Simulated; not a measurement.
**Geometry relaxation, with input and output: NiTe (part 1 of 2)**

The run: geometry relaxation of NiTe (P6₃/mmc, 4 atoms in the cell). Method and program: DFT PBE, scalar-relativistic, plane waves, PAW, no spin polarisation.

The structure was made by swapping elements on the sites of another compound; it need not be a known phase. It belongs to a series of runs on one base structure; here: Sb -> Te on all its sites, cell and atoms relaxed.

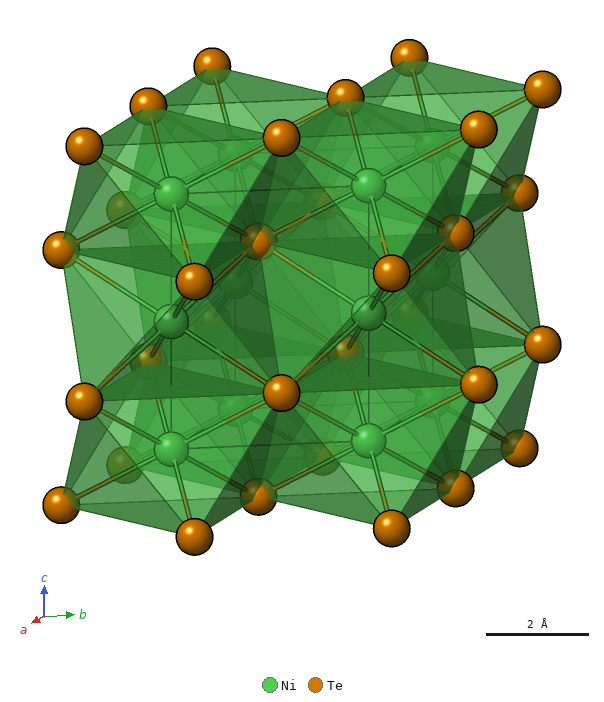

Figure 1. The structure as given in the input (polyhedral view of the cell of the calculation, seen slightly off an axis; polyhedra are completed across the faces of the cell). An atom can appear more than once, as a periodic image.

The input
```yaml
crystal:
  lattice:
    - [3.9658059417, 0.0, 0.0]
    - [-1.9829029708, 3.434488692, 0.0]
    - [0.0, 0.0, 5.143694127]
  atoms:
    - { symbol: Ni, position: [0.0, 0.0, 0.0] }
    - { symbol: Ni, position: [0.0, 0.0, 0.5] }
    - { symbol: Te, position: [0.3333333333, 0.6666666667, 0.25] }
    - { symbol: Te, position: [0.6666666667, 0.3333333333, 0.75] }
basis:
  ecutwfc: 420
kpoints:
  mp_grid: { grid: [12, 12, 8] }
hamiltonian:
  xc: pbe
scf:
  occupations: { method: gaussian, width: 0.1 }
output:
  forces: true
  stress: true
  eigenvalues: true
relax:
  adjacent_minimum: "off"
  f_tol: 0.01
  max_steps: 60
  cell: { stress_tol: 0.1 }
```

Launch command:
```bash
dft run input.yaml --threads 1 --pin off --max-ram 2560MiB --backend cpu --events-out ev --progress --plain --runs-dir out
```

Output
```
Engine: dft, aarch64-unknown-linux-gnu
Pseudopotentials: kind: paw
Pseudopotential: Ni, paw, valence charge 18, recommended cutoff 420 eV (normal), Ni.paw
Pseudopotential: Te, paw, valence charge 16, recommended cutoff 420 eV (normal), Te.paw
Functional definition: PBE
  parameter kappa = 0.804
  parameter beta = 0.06672455060314922
  exchange = pbe_x(kappa = kappa, mu = beta*pi^2/3)
  correlation = pbe_c(beta = beta)
Crystal: 4 atoms, lattice volume = 70.060 Å³
Basis set: ecut = 420 eV, 1409 PW (Γ), exchange–correlation on 54×54×72 points (8 copies of the dense FFT grid, shifted against one another)
Bands: 41, of which v1, the nominal top of the filled ones, is band 34 counted from 1 (33 counted from 0)
Symmetry: 24 space group operations
Space group: P63/mmc (ITA 194), of the structure as read, at distance tolerance 4.1e-5 Å
k-points: 95 of 1152
Non-local potential: Ni, projectors of the file, l = 0: 3, l = 1: 2, l = 2: 3, l = 3: 1
Non-local potential: Te, projectors of the file, l = 0: 2, l = 1: 2, l = 2: 2, l = 3: 2
PAW form: soft (Blöchl's): semilocal exchange-correlation on the pseudo side does not see the compensation charge
PAW one-centre angular grid: Ni, 590 points (default); XC on 64 Gauss nodes
PAW one-centre angular grid: Te, 590 points (default); XC on 64 Gauss nodes
Initial density: superposition of atomic densities (neutral atoms: chi_scale 0, normalization atom), corrected by the library's trained network
Initial wavefunctions: pseudopotential atomic-orbital guess
Functional: x = pbe(κ = 0.804, μ = 0.2195149727645171), c = pbe(β = 0.06672455060314922)
SCF iter   1: F=—  HF=-25639.971113 eV  |F-HF|=—  |Δ(HF+E_count)|=         —  Δρ=1.81e-3  dr2=1.98e-3  ethr=1.77e-3  ⟨swp⟩=6.1  Hψ=14939  notcnv=0  defer=18
preconditioner: auto → LDOS  [metal: Δε(μ)=0.027 eV  Ē_g=8.265 eV  σ=0.100 eV  W_gap=0.15  n_scr=22 (ndim 8)  ℏωp=25.1 eV  f_vac=0.010  D(μ)=2.75/eV (n_scr^D=22)  β→1.0]
SCF iter   2: F=—  HF=-25639.970841 eV  |F-HF|=—  |Δ(HF+E_count)|=   2.72e-4  Δρ=5.40e-4  dr2=1.37e-4  ethr=2.91e-6  ⟨swp⟩=2.0  Hψ=7875  notcnv=0  defer=32
preconditioner: auto → Kerker (q_TF=auto, 2.715 Å⁻¹)  [metal: Δε(μ)=0.014 eV  Ē_g=8.258 eV  σ=0.100 eV  W_gap=0.08  n_scr=22 (ndim 8)  ℏωp=25.1 eV  f_vac=0.010  D(μ)=2.77/eV (n_scr^D=22)  β→0.5]
SCF iter   3: F=—  HF=-25639.970826 eV  |F-HF|=—  |Δ(HF+E_count)|=   1.57e-5  Δρ=1.82e-4  dr2=1.48e-5  ethr=2.02e-7  ⟨swp⟩=2.0  Hψ=4205  notcnv=0  defer=32
SCF iter   4: F=—  HF=-25639.970809 eV  |F-HF|=—  |Δ(HF+E_count)|=   1.67e-5  Δρ=6.33e-5  dr2=2.40e-6  ethr=2.18e-8  ⟨swp⟩=2.0  Hψ=5057  notcnv=0  defer=32
SCF iter   5: F=—  HF=-25639.970809 eV  |F-HF|=—  |Δ(HF+E_count)|=   1.69e-7  Δρ=1.64e-5  dr2=2.35e-7  ethr=3.53e-9  ⟨swp⟩=1.1  Hψ=3719  notcnv=0  defer=32
SCF iter   6: F=-25639.970809 eV  HF=-25639.970809 eV  |F-HF|=2.18e-9  |Δ(HF+E_count)|=   2.10e-9  Δρ=5.79e-6  dr2=2.01e-8  ethr=1.47e-10  ⟨swp⟩=8.1  Hψ=16699  notcnv=0
SCF 1 converged in 6 iterations: F = -25639.970809 eV  dr2 = 2.01e-8
  greatest PAW one-centre occupation: 1.001 electrons in one spin orbital (limit 2), on the Ni atom at site 0 (counted from 0), in its partial waves of l = 1
relax step   1: F+E_penalty+E_count = -25639.97080904 eV  Δ(F+E_penalty+E_count) = +0.000e0 eV  max|allowed force component| = 8.963e-18 eV/Å  Δτ_max = 0.0000 Å  P = +6.979 GPa  Ω = 70.060 Å³  (6 SCF iters, dr2 threshold 1.00e-7 eV, accepted)
Crystal: 4 atoms, lattice volume = 75.369 Å³
Basis set: ecut = 420 eV, 1433 PW (Γ), exchange–correlation on 54×54×72 points (8 copies of the dense FFT grid, shifted against one another)
Initial density: handed on by an earlier stage of this run
Initial wavefunctions: those handed on with the density
iter 1 solved again at ethr=4.50e-4 eV; its pass at ethr=3.10e-3 eV (dr2=3.06e-1 eV) is discarded
SCF iter   1: F=—  HF=-25640.090984 eV  |F-HF|=—  |Δ(HF+E_count)|=         —  Δρ=1.80e-2  dr2=3.00e-1  ethr=4.50e-4  ⟨swp⟩=1.2  Hψ=17922  notcnv=0
preconditioner: auto → LDOS  [metal: Δε(μ)=0.008 eV  Ē_g=7.754 eV  σ=0.100 eV  W_gap=0.05  n_scr=22 (ndim 8)  ℏωp=24.2 eV  f_vac=0.020  D(μ)=3.44/eV (n_scr^D=22)  β→1.0]
SCF iter   2: F=—  HF=-25640.052161 eV  |F-HF|=—  |Δ(HF+E_count)|=   3.88e-2  Δρ=4.00e-3  dr2=4.71e-3  ethr=4.42e-4  ⟨swp⟩=2.0  Hψ=4790  notcnv=0
SCF iter   3: F=—  HF=-25640.056109 eV  |F-HF|=—  |Δ(HF+E_count)|=   3.95e-3  Δρ=6.49e-3  dr2=1.77e-2  ethr=6.93e-6  ⟨swp⟩=2.0  Hψ=8171  notcnv=0  defer=6
SCF iter   4: F=—  HF=-25640.053196 eV  |F-HF|=—  |Δ(HF+E_count)|=   2.91e-3  Δρ=1.16e-3  dr2=5.95e-4  ethr=6.93e-6  ⟨swp⟩=2.0  Hψ=7170  notcnv=0  defer=7
SCF iter   5: F=—  HF=-25640.053111 eV  |F-HF|=—  |Δ(HF+E_count)|=   8.42e-5  Δρ=2.66e-4  dr2=3.61e-5  ethr=8.75e-7  ⟨swp⟩=2.0  Hψ=4484  notcnv=0  defer=6
SCF iter   6: F=—  HF=-25640.053073 eV  |F-HF|=—  |Δ(HF+E_count)|=   3.81e-5  Δρ=4.28e-5  dr2=1.00e-6  ethr=5.31e-8  ⟨swp⟩=2.0  Hψ=4213  notcnv=0  defer=6
SCF iter   7: F=-25640.053073 eV  HF=-25640.053073 eV  |F-HF|=5.24e-10  |Δ(HF+E_count)|=   8.45e-8  Δρ=3.83e-6  dr2=5.92e-9  ethr=5.88e-10  ⟨swp⟩=8.9  Hψ=19446  notcnv=0
SCF 2 converged in 7 iterations: F = -25640.053073 eV  dr2 = 5.92e-9
  greatest PAW one-centre occupation: 1.001 electrons in one spin orbital (limit 2), on the Ni atom at site 1 (counted from 0), in its partial waves of l = 1
relax step   2: F+E_penalty+E_count = -25640.05307317 eV  Δ(F+E_penalty+E_count) = -8.226e-2 eV  max|allowed force component| = 6.939e-18 eV/Å  Δτ_max = 0.0000 Å  P = -1.307 GPa  Ω = 75.369 Å³  energy of the carried Pulay correction = -1.583e-3 eV  (7 SCF iters, dr2 threshold 4.00e-7 eV, accepted)
Crystal: 4 atoms, lattice volume = 74.500 Å³
iter 1 solved again at ethr=9.03e-6 eV; its pass at ethr=3.10e-3 eV (dr2=6.14e-3 eV) is discarded
SCF iter   1: F=—  HF=-25640.060799 eV  |F-HF|=—  |Δ(HF+E_count)|=         —  Δρ=2.95e-3  dr2=6.73e-3  ethr=9.03e-6  ⟨swp⟩=2.0  Hψ=18388  notcnv=0
preconditioner: auto → LDOS  [metal: Δε(μ)=0.003 eV  Ē_g=7.899 eV  σ=0.100 eV  W_gap=0.01  n_scr=22 (ndim 8)  ℏωp=24.3 eV  f_vac=0.013  D(μ)=2.95/eV (n_scr^D=22)  β→1.0]
SCF iter   2: F=—  HF=-25640.060055 eV  |F-HF|=—  |Δ(HF+E_count)|=   7.44e-4  Δρ=1.51e-3  dr2=7.69e-4  ethr=9.03e-6  ⟨swp⟩=2.0  Hψ=4629  notcnv=0
SCF iter   3: F=—  HF=-25640.060040 eV  |F-HF|=—  |Δ(HF+E_count)|=   1.55e-5  Δρ=1.19e-3  dr2=6.23e-4  ethr=1.13e-6  ⟨swp⟩=2.0  Hψ=7082  notcnv=0
SCF iter   4: F=—  HF=-25640.059950 eV  |F-HF|=—  |Δ(HF+E_count)|=   8.97e-5  Δρ=3.72e-4  dr2=5.71e-5  ethr=9.17e-7  ⟨swp⟩=2.0  Hψ=4323  notcnv=0
SCF iter   5: F=—  HF=-25640.059903 eV  |F-HF|=—  |Δ(HF+E_count)|=   4.67e-5  Δρ=7.67e-5  dr2=2.36e-6  ethr=8.40e-8  ⟨swp⟩=2.0  Hψ=4546  notcnv=0
SCF iter   6: F=-25640.059903 eV  HF=-25640.059903 eV  |F-HF|=4.83e-8  |Δ(HF+E_count)|=   3.56e-7  Δρ=8.98e-6  dr2=5.41e-8  ethr=5.88e-10  ⟨swp⟩=6.3  Hψ=19617  notcnv=0
SCF 3 converged in 6 iterations: F = -25640.059903 eV  dr2 = 5.41e-8
relax step   3: F+E_penalty+E_count = -25640.05990284 eV  Δ(F+E_penalty+E_count) = -6.830e-3 eV  max|allowed force component| = 1.200e-17 eV/Å  Δτ_max = 0.0000 Å  P = -0.135 GPa  Ω = 74.500 Å³  energy of the carried Pulay correction = -1.333e-3 eV  (6 SCF iters, dr2 threshold 4.00e-7 eV, accepted)
Crystal: 4 atoms, lattice volume = 74.427 Å³
iter 1 solved again at ethr=9.83e-8 eV; its pass at ethr=3.10e-3 eV (dr2=6.69e-5 eV) is discarded
SCF iter   1: F=—  HF=-25640.060244 eV  |F-HF|=—  |Δ(HF+E_count)|=         —  Δρ=4.64e-4  dr2=8.14e-5  ethr=9.83e-8  ⟨swp⟩=3.0  Hψ=20152  notcnv=0
preconditioner: auto → LDOS  [metal: Δε(μ)=0.003 eV  Ē_g=7.897 eV  σ=0.100 eV  W_gap=0.02  n_scr=22 (ndim 8)  ℏωp=24.3 eV  f_vac=0.014  D(μ)=2.98/eV (n_scr^D=22)  β→1.0]
SCF iter   2: F=—  HF=-25640.060193 eV  |F-HF|=—  |Δ(HF+E_count)|=   5.09e-5  Δρ=3.50e-4  dr2=4.18e-5  ethr=9.83e-8  ⟨swp⟩=2.1  Hψ=6805  notcnv=0
SCF iter   3: F=—  HF=-25640.060184 eV  |F-HF|=—  |Δ(HF+E_count)|=   8.74e-6  Δρ=1.46e-4  dr2=9.71e-6  ethr=6.15e-8  ⟨swp⟩=2.0  Hψ=6940  notcnv=0
SCF iter   4: F=—  HF=-25640.060183 eV  |F-HF|=—  |Δ(HF+E_count)|=   1.26e-6  Δρ=4.43e-5  dr2=9.58e-7  ethr=1.43e-8  ⟨swp⟩=2.0  Hψ=4174  notcnv=0
SCF iter   5: F=-25640.060183 eV  HF=-25640.060183 eV  |F-HF|=3.53e-8  |Δ(HF+E_count)|=   1.15e-7  Δρ=7.82e-6  dr2=3.00e-8  ethr=2.42e-10  ⟨swp⟩=4.0  Hψ=17164  notcnv=0
SCF 4 converged in 5 iterations: F = -25640.060183 eV  dr2 = 3.00e-8
relax step   4: F+E_penalty+E_count = -25640.06018300 eV  Δ(F+E_penalty+E_count) = -2.802e-4 eV  max|allowed force component| = 6.216e-18 eV/Å  Δτ_max = 0.0000 Å  P = -0.015 GPa  Ω = 74.427 Å³  energy of the carried Pulay correction = -1.312e-3 eV  (5 SCF iters, dr2 threshold 1.65e-7 eV, accepted)
Initial wavefunctions: pseudopotential atomic-orbital guess (no wavefunctions were taken with the density)
iter 1 solved again at ethr=1.16e-7 eV; its pass at ethr=3.10e-3 eV (dr2=7.90e-5 eV) is discarded
SCF iter   1: F=—  HF=-25640.057719 eV  |F-HF|=—  |Δ(HF+E_count)|=         —  Δρ=8.35e-4  dr2=1.21e-5  ethr=1.16e-7  ⟨swp⟩=3.5  Hψ=26088  notcnv=0
preconditioner: auto → LDOS  [metal: Δε(μ)=0.004 eV  Ē_g=7.896 eV  σ=0.100 eV  W_gap=0.02  n_scr=22 (ndim 8)  ℏωp=24.3 eV  f_vac=0.014  D(μ)=2.98/eV (n_scr^D=22)  β→1.0]
SCF iter   2: F=—  HF=-25640.061305 eV  |F-HF|=—  |Δ(HF+E_count)|=   3.59e-3  Δρ=1.26e-4  dr2=7.39e-6  ethr=1.79e-8  ⟨swp⟩=3.0  Hψ=7168  notcnv=0
SCF iter   3: F=—  HF=-25640.061300 eV  |F-HF|=—  |Δ(HF+E_count)|=   5.55e-6  Δρ=9.58e-5  dr2=3.57e-6  ethr=1.09e-8  ⟨swp⟩=2.0  Hψ=6935  notcnv=0
SCF iter   4: F=—  HF=-25640.061297 eV  |F-HF|=—  |Δ(HF+E_count)|=   2.45e-6  Δρ=2.10e-5  dr2=1.73e-7  ethr=5.24e-9  ⟨swp⟩=2.0  Hψ=4739  notcnv=0
SCF iter   5: F=—  HF=-25640.061297 eV  |F-HF|=—  |Δ(HF+E_count)|=   3.54e-8  Δρ=7.78e-6  dr2=2.23e-8  ethr=2.55e-10  ⟨swp⟩=2.4  Hψ=5891  notcnv=0
SCF iter   6: F=—  HF=-25640.061297 eV  |F-HF|=—  |Δ(HF+E_count)|=   2.30e-9  Δρ=1.03e-6  dr2=3.51e-10  ethr=3.28e-11  ⟨swp⟩=2.0  Hψ=4751  notcnv=0
SCF iter   7: F=-25640.061297 eV  HF=-25640.061297 eV  |F-HF|=3.64e-11  |Δ(HF+E_count)|=  2.91e-11  Δρ=2.50e-7  dr2=4.23e-11  ethr=1.00e-12  ⟨swp⟩=5.6  Hψ=16816  notcnv=0
SCF 5 converged in 7 iterations: F = -25640.061297 eV  dr2 = 4.23e-11
relax step   5: F+E_penalty+E_count = -25640.06129742 eV  Δ(F+E_penalty+E_count) = -1.114e-3 eV  max|allowed force component| = 4.337e-18 eV/Å  Δτ_max = 0.0000 Å  P = -0.026 GPa  Ω = 74.427 Å³  stress off target by 4.18e-2 GPa  SCF on the basis re-selected at this cell (its energy is not comparable with the rows above)  (7 SCF iters)
```

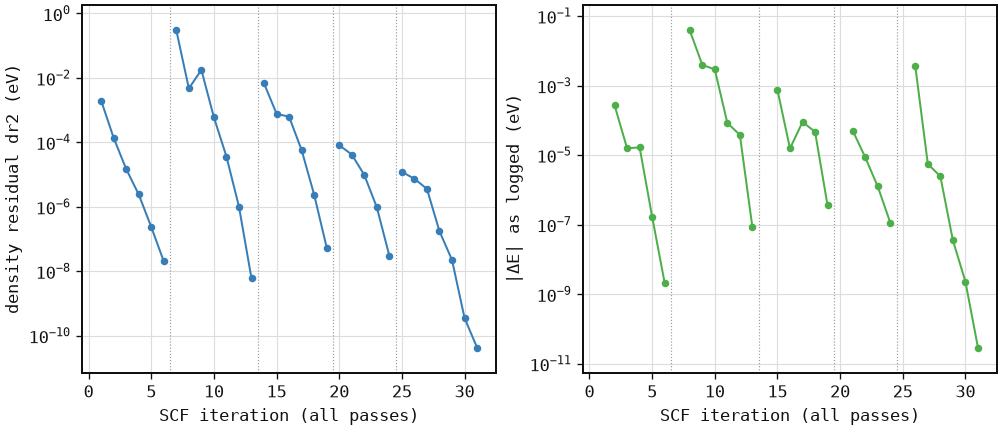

Figure 2. Convergence of the self-consistent field: density residual dr2 and size of the energy change against the SCF iteration. The dotted lines part the SCF passes of the relaxation: geometry steps, rejected trials and re-solves on a re-selected basis. The 5 passes take 5 to 7 iterations each, 31 in all.

Time and hardware: the PBE cell relaxation behind this (4 atoms in its input) took 72 s on one thread of Arm Neoverse V1, with a peak memory of 0.5 GiB. The host was shared, so the time is rough. The program was a development build.
